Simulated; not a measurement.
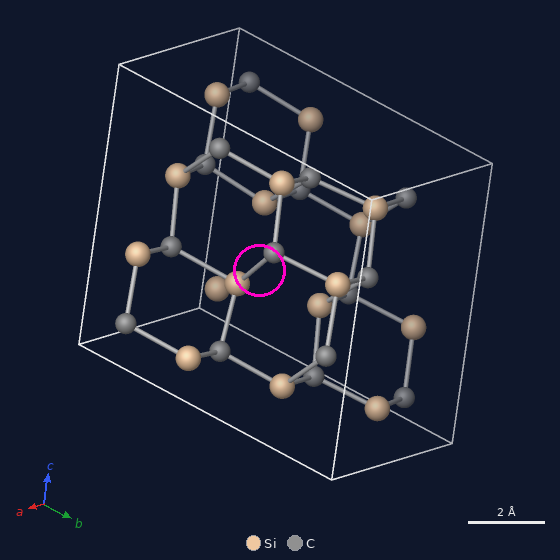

Crystal structure, ball-and-stick style, seen slightly off an axis. One supercell is framed, with atoms on its boundary repeated. The host is SiC, in a cell of 32 sites, and the cell is neutral. A ring marks the defect's site.

What kind of defect was put in?

Answer. A carbon vacancy. Around the empty site lie four Si at about 1.8 to 1.9 Å.

Results below were computed with DFT PBE, scalar-relativistic, plane waves, PAW; the settings were a basis cut at 420 eV, k-point mesh 2×2×2, Gaussian smearing of 0.02 eV, collinear spins.

Is the defect spin-polarised?

Answer. No net moment in this solution.

The atoms were relaxed in the host's cell with DFT PBE, scalar-relativistic, plane waves, PAW.

Run time: the PBE relaxation behind this (31 atoms in its input) took 87 s of wall time on 8 threads of Arm Neoverse V1, with a peak memory of 1.4 GiB. The machine was shared with other jobs. The program was a development build.
